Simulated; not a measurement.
# Geometry relaxation of TiSi15C16 (charge −1) (part 2 of 2)

TiSi15C16 (defect cell, 32 atoms in the cell, total charge −1); DFT PBE, scalar-relativistic, plane waves, PAW, spin-polarised; cutoff 420 eV, 2×2×2 k-mesh, Gaussian smearing of 0.01 eV, collinear spins. The structure derives from a Materials Project entry. It belongs to a series of runs on one base structure; here: Ti on a Si site (b), charge -1, atoms relaxed at the host's cell, started again with a moment of 3 μB.

## Output, continued
```
  k-point 1 ↑: bands = ["-45.8421", "-22.2367", "-22.2364", "-22.1786", "-5.5300", "-5.2173", "-3.2053", "-3.1281", "-2.2895", "-2.2645", "-2.2639", "-2.0722", "-2.0719", "-1.8408", "-1.2472", "-1.2462", "-1.1237", "-0.9829", "-0.9827", "-0.8224", "1.4821", "1.4825", "1.5250", "1.7961", "1.9242", "1.9247", "2.2255", "2.2257", "2.2589", "2.2592", "2.2993", "2.4627", "2.8761", "5.1591", "5.8000", "5.8001", "5.8097", "5.8733", "5.8735", "6.2007", "6.5080", "6.5082", "6.5509", "6.6449", "6.8651", "6.8653", "7.0559", "7.0569", "7.2198", "7.2201", "7.4669", "7.7589", "7.8689", "7.9311", "7.9312", "8.0373", "8.0847", "8.2451", "8.2458", "8.4884", "8.4887", "8.8049", "8.8057", "8.8972", "9.1717", "9.1722", "9.4193", "9.4196", "11.7339", "11.7348", "11.8075", "12.0755", "12.0757", "12.1697", "12.7296", "12.7302", "13.3521", "13.3537", "13.5716", "13.9128", "14.0503", "14.0510", "14.1257", "14.6996", "15.4248", "15.4253", "15.7029", "15.7534", "15.7538", "16.1223", "16.1826", "16.1831", "16.1872", "16.2579", "16.6335", "16.6336", "16.7608", "16.7619", "16.8582", "16.9722", "17.0144", "17.0147"]
  k-point 2 ↑: bands = ["-45.8421", "-22.2369", "-22.2365", "-22.1786", "-4.7247", "-4.5919", "-3.5927", "-3.5600", "-3.5106", "-3.2644", "-2.7455", "-2.6207", "-1.8633", "-1.8143", "-1.6844", "-1.5300", "-1.3922", "-0.9764", "-0.4801", "-0.4770", "1.8884", "2.1965", "2.3560", "2.4400", "2.4881", "2.6474", "2.7117", "3.6566", "3.6687", "4.0778", "4.2790", "4.3082", "4.3604", "4.4187", "4.4729", "4.5641", "4.7581", "4.9016", "5.0098", "5.3131", "5.3615", "5.8206", "5.8991", "6.0661", "6.2559", "6.2888", "6.4853", "6.5197", "6.8036", "6.8677", "6.9691", "6.9810", "7.1156", "7.3132", "7.4233", "7.4442", "7.5555", "7.6560", "7.8043", "7.8719", "7.9752", "8.2427", "8.6580", "8.7588", "8.8960", "8.9812", "8.9946", "9.2638", "12.1523", "12.3498", "12.6134", "12.7209", "13.1171", "13.3313", "13.3697", "13.7003", "13.9545", "14.0504", "14.1998", "14.2546", "14.4957", "14.6899", "15.4495", "15.5176", "15.5329", "15.7574", "15.9431", "16.1299", "16.2683", "16.4046", "16.5507", "17.0108", "17.1306", "17.1518", "17.1823", "17.2621", "17.3406", "17.5076", "17.6017", "17.6200", "17.8109", "17.8765"]
  k-point 7 ↓: bands = ["-45.7185", "-22.1076", "-22.1067", "-22.0661", "-4.5002", "-4.4697", "-4.3454", "-4.0139", "-2.6098", "-2.6041", "-2.4695", "-2.3471", "-2.3424", "-2.2634", "-2.1702", "-1.6086", "-1.0154", "-0.8516", "-0.7870", "-0.6878", "2.2164", "2.2326", "2.3348", "2.6661", "3.0329", "3.0631", "3.0809", "3.1394", "3.2007", "3.3757", "3.5076", "4.2241", "4.8207", "4.8503", "4.9039", "4.9338", "4.9809", "4.9992", "5.1922", "5.3830", "5.3940", "5.5568", "5.6506", "5.9616", "5.9912", "6.0191", "6.0763", "6.1173", "6.3461", "6.4153", "6.6433", "7.2834", "7.3009", "7.3311", "7.7699", "7.8637", "7.8870", "8.0370", "8.0712", "8.1418", "8.2149", "8.3958", "8.5240", "8.5283", "8.6340", "8.6606", "9.2706", "9.3397", "12.1694", "12.7000", "12.7130", "12.9429", "12.9728", "13.4574", "13.5054", "13.6285", "13.6356", "13.9302", "14.3318", "14.4438", "14.7452", "15.0595", "15.1979", "15.2724", "15.4127", "15.5174", "15.8398", "15.9529", "16.2094", "16.3158", "16.3556", "16.6914", "16.7674", "16.9252", "16.9899", "17.2713", "17.7774", "17.8099", "17.8335", "17.9013", "17.9581", "18.0832"]
--- Relaxed structure (2 steps of the walk, 2 accepted, 0 SCFs on fresh bases) ---
  F+E_penalty+E_count = -16044.75075391 eV   max|allowed force component| = 7.761e-3 eV/Å
  atoms:
    - { symbol: Ti, position: [0.3325245026, 0.16599496109999998, 0.06806259990000002] }
    - { symbol: Si, position: [0.8317268028, 0.1644452101999999, 0.060483976000000016] }
    - { symbol: Si, position: [0.334049086, 0.6667780180000001, 0.06050458060000002] }
    - { symbol: Si, position: [0.8317041962, 0.6667847378, 0.06051225180000002] }
    - { symbol: Si, position: [0.16520845650000002, 0.33321094720000005, 0.5608615399000001] }
    - { symbol: Si, position: [0.6668684520000002, 0.33320101099999994, 0.5608604273000001] }
    - { symbol: Si, position: [0.1652098265, 0.8315154860000001, 0.5608422484000001] }
    - { symbol: Si, position: [0.6657788026000001, 0.8326559998000002, 0.5630325960000001] }
    - { symbol: Si, position: [0.49937791550000005, 0.4998038253000001, 0.31389640960000004] }
    - { symbol: Si, position: [0.9991274641000002, 0.49932938479999994, 0.3104535392000001] }
    - { symbol: Si, position: [0.4993529728000001, 0.9991440996000002, 0.31390128530000005] }
    - { symbol: Si, position: [0.9987257503000001, 0.9991510918000001, 0.31385771640000004] }
    - { symbol: Si, position: [0.4994175482, -0.0010999929000000686, 0.8103025756000002] }
    - { symbol: Si, position: [0.9983646834000001, -0.0010945397000000634, 0.8103018277000001] }
    - { symbol: Si, position: [0.4994254866, 0.5000270328, 0.8103423885000002] }
    - { symbol: Si, position: [0.9990727594, 0.49927245549999993, 0.8111074961000002] }
    - { symbol: C, position: [0.3324944711, 0.1660373698, 0.26656130310000004] }
    - { symbol: C, position: [0.8320680015, 0.16524453359999997, 0.24952235830000005] }
    - { symbol: C, position: [0.333258647, 0.6664056194999999, 0.24954884490000007] }
    - { symbol: C, position: [0.8320865533999999, 0.6663989894999999, 0.24952937170000006] }
    - { symbol: C, position: [0.1652772727, 0.33305750860000005, 0.7487210765000001] }
    - { symbol: C, position: [0.6666440480000001, 0.3330798751, 0.7487189334000002] }
    - { symbol: C, position: [0.1652778432, 0.8316888526000001, 0.7486903894000002] }
    - { symbol: C, position: [0.6657494993000002, 0.8326171454, 0.7471321824000001] }
    - { symbol: C, position: [-0.0033886792000000004, -0.0019233903000000002, 0.5007939081000001] }
    - { symbol: C, position: [0.5003702568, -0.00194386940000002, 0.5008030673000001] }
    - { symbol: C, position: [-0.0009309796000000001, 0.49928636850000013, 0.4978422952000001] }
    - { symbol: C, position: [0.5003631008000001, 0.5018564354000001, 0.5007922426000001] }
    - { symbol: C, position: [0.506182172, 0.5133756713, 0.9941783908000001] }
    - { symbol: C, position: [0.9991675533000002, 0.4993694397, 0.9991930011000003] }
    - { symbol: C, position: [0.5061938408000001, 0.9923081659000001, 0.9940927754000002] }
    - { symbol: C, position: [0.9851940816000001, 0.9923407884000001, 0.9941001019000001] }
--- Löwdin populations: 32 sites ---
  site symbol       q [e]    m [muB]
     0     Ti     11.0342     0.1596
     1     Si      2.9921     0.0153
     2     Si      2.9919     0.0153
     3     Si      2.9919     0.0153
     4     Si      2.9731    -0.0022
     5     Si      2.9731    -0.0022
     6     Si      2.9731    -0.0022
     7     Si      2.9647    -0.0015
     8     Si      2.9674     0.0044
     9     Si      2.9630     0.0001
    10     Si      2.9675     0.0045
    11     Si      2.9676     0.0046
    12     Si      2.9549     0.0041
    13     Si      2.9548     0.0041
    14     Si      2.9551     0.0040
    15     Si      2.9521     0.0024
    16      C      5.0325    -0.0005
    17      C      5.0089     0.0015
    18      C      5.0089     0.0015
    19      C      5.0090     0.0015
    20      C      5.0048     0.0017
    21      C      5.0047     0.0017
    22      C      5.0048     0.0017
    23      C      5.0144     0.0013
    24      C      5.0039    -0.0005
    25      C      5.0040    -0.0005
    26      C      4.9974    -0.0004
    27      C      5.0039    -0.0005
    28      C      4.9858     0.0002
    29      C      5.0046    -0.0021
    30      C      4.9859     0.0003
    31      C      4.9858     0.0003
  spilling = 0.009956 (of n_electrons = 137.000000)
```

## File populations.tsv
```
# site	symbol	l	j	q_up	q_dn
# orbitals = lowdin
# n_electrons = 137.000000
# spilling = 0.009956
0	Ti	0_3S	-	0.940097	0.940320
0	Ti	0_4S	-	0.258462	0.256210
0	Ti	1_3P	-	2.983923	2.983609
0	Ti	2_3D	-	1.414395	1.257181
1	Si	0_3S	-	0.457613	0.453352
1	Si	1_3P	-	1.046060	1.035026
2	Si	0_3S	-	0.457547	0.453306
2	Si	1_3P	-	1.046041	1.034998
3	Si	0_3S	-	0.457537	0.453288
3	Si	1_3P	-	1.046036	1.034996
4	Si	0_3S	-	0.456796	0.456954
4	Si	1_3P	-	1.028676	1.030698
5	Si	0_3S	-	0.456793	0.456951
5	Si	1_3P	-	1.028671	1.030696
6	Si	0_3S	-	0.456783	0.456942
6	Si	1_3P	-	1.028678	1.030696
7	Si	0_3S	-	0.449420	0.449522
7	Si	1_3P	-	1.032192	1.033540
8	Si	0_3S	-	0.451485	0.450780
8	Si	1_3P	-	1.034430	1.030690
9	Si	0_3S	-	0.457266	0.457149
9	Si	1_3P	-	1.024281	1.024280
10	Si	0_3S	-	0.451514	0.450794
10	Si	1_3P	-	1.034502	1.030715
11	Si	0_3S	-	0.451555	0.450824
11	Si	1_3P	-	1.034537	1.030714
12	Si	0_3S	-	0.457440	0.455655
12	Si	1_3P	-	1.022060	1.019785
13	Si	0_3S	-	0.457435	0.455638
13	Si	1_3P	-	1.022027	1.019745
14	Si	0_3S	-	0.457503	0.455727
14	Si	1_3P	-	1.022054	1.019787
15	Si	0_3S	-	0.455055	0.455070
15	Si	1_3P	-	1.022194	1.019811
16	C	0_2S	-	0.586639	0.587261
16	C	1_2P	-	1.929401	1.929243
17	C	0_2S	-	0.590224	0.588099
17	C	1_2P	-	1.915011	1.915603
18	C	0_2S	-	0.590232	0.588109
18	C	1_2P	-	1.915004	1.915601
19	C	0_2S	-	0.590209	0.588085
19	C	1_2P	-	1.915054	1.915648
20	C	0_2S	-	0.584418	0.583491
20	C	1_2P	-	1.918811	1.918040
21	C	0_2S	-	0.584451	0.583506
21	C	1_2P	-	1.918780	1.917990
22	C	0_2S	-	0.584394	0.583486
22	C	1_2P	-	1.918822	1.918072
23	C	0_2S	-	0.582294	0.582105
23	C	1_2P	-	1.925545	1.924482
24	C	0_2S	-	0.587446	0.588088
24	C	1_2P	-	1.914258	1.914104
25	C	0_2S	-	0.587399	0.588050
25	C	1_2P	-	1.914340	1.914182
26	C	0_2S	-	0.585309	0.585977
26	C	1_2P	-	1.913233	1.912922
27	C	0_2S	-	0.587394	0.588062
27	C	1_2P	-	1.914324	1.914161
28	C	0_2S	-	0.597146	0.596478
28	C	1_2P	-	1.895884	1.896340
29	C	0_2S	-	0.593525	0.593969
29	C	1_2P	-	1.907720	1.909392
30	C	0_2S	-	0.597152	0.596482
30	C	1_2P	-	1.895932	1.896332
31	C	0_2S	-	0.597185	0.596517
31	C	1_2P	-	1.895884	1.896240
```

## Trajectory as extended XYZ (Å, eV, eV/Å), 2 frames, from step=1 to step=2
```
32
Lattice="3.0941 -5.3592 0.0000 -6.1882 0.0000 0.0000 0.0000 0.0000 -10.1293" Properties=species:S:1:pos:R:3:forces:R:3 step=1 energy=-16044.75075
Ti    0.0017   -1.7821   -0.6894    0.0003  -0.0015  -0.0065
Si    1.5558   -4.4574   -0.6127   -0.0028  -0.0012   0.0037
Si   -3.0926   -1.7902   -0.6129   -0.0026   0.0020   0.0027
Si   -1.5528   -4.4572   -0.6129    0.0009  -0.0041   0.0059
Si   -1.5508   -0.8854   -5.6812    0.0006  -0.0003   0.0012
Si    0.0014   -3.5739   -5.6811   -0.0011   0.0003  -0.0004
Si   -4.6344   -0.8854   -5.6810   -0.0010   0.0010   0.0003
Si   -3.0927   -3.5680   -5.7031    0.0008  -0.0015  -0.0013
Si   -1.5478   -2.6763   -3.1796    0.0044   0.0041  -0.0002
Si    0.0014   -5.3545   -3.1447   -0.0008  -0.0008  -0.0059
Si   -4.6379   -2.6761   -3.1796   -0.0019   0.0023   0.0004
Si   -3.0928   -5.3523   -3.1792    0.0001  -0.0027  -0.0069
Si    1.5521   -2.6765   -8.2078    0.0055  -0.0061   0.0062
Si    3.0958   -5.3504   -8.2078   -0.0004   0.0078   0.0048
Si   -1.5490   -2.6765   -8.2082   -0.0041  -0.0060   0.0057
Si    0.0016   -5.3542   -8.2160   -0.0022  -0.0006   0.0001
C     0.0013   -1.7819   -2.7001    0.0003   0.0006   0.0011
C     1.5519   -4.4592   -2.5275    0.0039  -0.0005   0.0057
C    -3.0927   -1.7860   -2.5278   -0.0016  -0.0002   0.0068
C    -1.5493   -4.4593   -2.5276   -0.0021  -0.0014   0.0035
C    -1.5497   -0.8858   -7.5841   -0.0011  -0.0021  -0.0043
C     0.0015   -3.5727   -7.5840   -0.0001   0.0008  -0.0054
C    -4.6353   -0.8858   -7.5837    0.0004  -0.0013  -0.0063
C    -3.0925   -3.5679   -7.5680   -0.0002   0.0004  -0.0057
C     0.0014    0.0182   -5.0727    0.0007   0.0012   0.0026
C     1.5602   -2.6816   -5.0728   -0.0010   0.0005   0.0007
C    -3.0926    0.0050   -5.0428   -0.0007  -0.0023  -0.0007
C    -1.5574   -2.6815   -5.0727    0.0019  -0.0002  -0.0016
C    -1.6107   -2.7127  -10.0704    0.0039   0.0045   0.0053
C     0.0013   -5.3547  -10.1212    0.0034   0.0020  -0.0005
C    -4.5744   -2.7128  -10.0695   -0.0037   0.0050  -0.0062
C    -3.0925   -5.2798  -10.0696    0.0003   0.0003  -0.0049
32
Lattice="3.0941 -5.3592 0.0000 -6.1882 0.0000 0.0000 0.0000 0.0000 -10.1293" Properties=species:S:1:pos:R:3:forces:R:3 step=2 energy=-16044.75075
Ti    0.0017   -1.7821   -0.6894    0.0003  -0.0015  -0.0066
Si    1.5558   -4.4574   -0.6127   -0.0028  -0.0012   0.0037
Si   -3.0926   -1.7902   -0.6129   -0.0026   0.0020   0.0027
Si   -1.5528   -4.4572   -0.6129    0.0009  -0.0041   0.0058
Si   -1.5508   -0.8854   -5.6812    0.0006  -0.0003   0.0012
Si    0.0014   -3.5739   -5.6811   -0.0011   0.0003  -0.0004
Si   -4.6344   -0.8854   -5.6810   -0.0010   0.0010   0.0003
Si   -3.0927   -3.5680   -5.7031    0.0008  -0.0015  -0.0013
Si   -1.5478   -2.6763   -3.1796    0.0044   0.0041  -0.0002
Si    0.0014   -5.3545   -3.1447   -0.0008  -0.0008  -0.0059
Si   -4.6379   -2.6761   -3.1796   -0.0020   0.0023   0.0004
Si   -3.0928   -5.3523   -3.1792    0.0001  -0.0027  -0.0069
Si    1.5521   -2.6765   -8.2078    0.0055  -0.0061   0.0063
Si    3.0958   -5.3504   -8.2078   -0.0004   0.0078   0.0048
Si   -1.5490   -2.6765   -8.2082   -0.0040  -0.0060   0.0057
Si    0.0016   -5.3542   -8.2160   -0.0022  -0.0006   0.0001
C     0.0013   -1.7819   -2.7001    0.0003   0.0006   0.0012
C     1.5519   -4.4592   -2.5275    0.0039  -0.0005   0.0058
C    -3.0927   -1.7860   -2.5278   -0.0016  -0.0002   0.0069
C    -1.5493   -4.4593   -2.5276   -0.0021  -0.0013   0.0036
C    -1.5497   -0.8858   -7.5841   -0.0011  -0.0021  -0.0044
C     0.0015   -3.5727   -7.5840   -0.0001   0.0008  -0.0054
C    -4.6353   -0.8858   -7.5837    0.0004  -0.0013  -0.0064
C    -3.0925   -3.5679   -7.5680   -0.0002   0.0004  -0.0057
C     0.0014    0.0182   -5.0727    0.0007   0.0012   0.0026
C     1.5602   -2.6816   -5.0728   -0.0010   0.0005   0.0007
C    -3.0926    0.0050   -5.0428   -0.0007  -0.0023  -0.0007
C    -1.5574   -2.6815   -5.0727    0.0019  -0.0002  -0.0016
C    -1.6107   -2.7127  -10.0704    0.0039   0.0046   0.0052
C     0.0013   -5.3547  -10.1212    0.0034   0.0020  -0.0005
C    -4.5744   -2.7128  -10.0695   -0.0037   0.0051  -0.0062
C    -3.0925   -5.2798  -10.0696    0.0003   0.0002  -0.0049
```

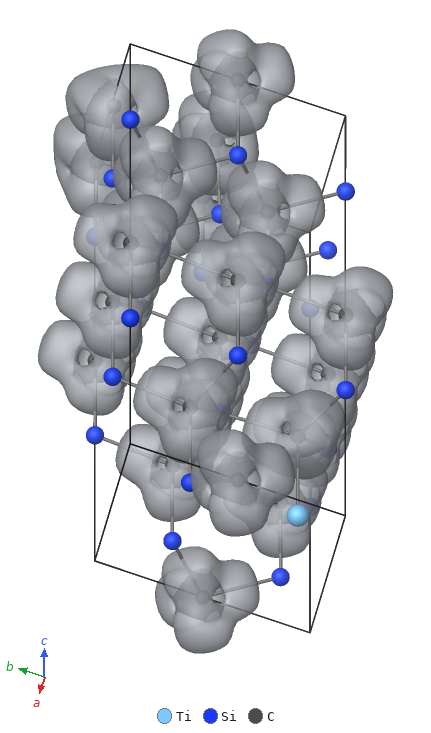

Figure 1. Isosurface of the electron localisation function at 0.7 (grey), seen at an oblique angle. Core shells and regions of very low density are left out. Sticks mark near contacts. The outline is the calculation cell. Along the contacts the grid gives the following. Si–C (1.85 Å): the ELF peaks at about 0.90 between the atoms, which marks localised, shared-pair bonding. Ti–C (2.01 Å): the ELF is about 0.45 at the midpoint. The plotted fields are those of the smooth pseudo-waves, so they aren't physical inside the PAW spheres.

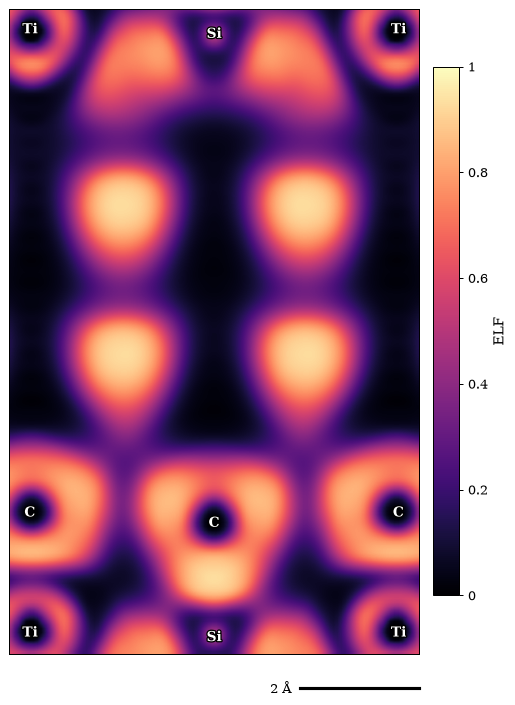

Figure 2. ELF on the (010) plane of the calculation cell. The plane passes through Ti, Si and C nuclei. Ti–C (2.01 Å): the ELF is about 0.40 at the midpoint. Si–C (1.91 Å): the ELF peaks at about 0.95 between the atoms (localised, shared-pair bonding). The strong features right at Ti lie inside the PAW spheres (semicore, d or f shells) and say nothing about bonding.

## Key numbers

| quantity | value |
| --- | --- |
| outcome | converged |
| electrons treated | 137 |
| free energy | −16044.7508 eV |
| Fermi energy | 11.771 eV |
| gap on the k-point mesh | none (metallic) |
| net moment of the cell | 0.25 μB |
| integrated absolute moment | 0.31 μB |
| final volume | 335.93 Å³ |
| largest force (length of the vector) at the end | 0.010 eV/Å |
| wall time | 12 s (CPU time 45 s) |
| peak memory | 1.5 GiB |

## Remarks

The program warns: starting moments were lost or changed. The k-point mesh may be coarse for a cell of this size, so the results may not be converged.

Hardware: 4 threads of AMD EPYC 9R45 (Zen 5). The machine was shared, and the program was a development build.
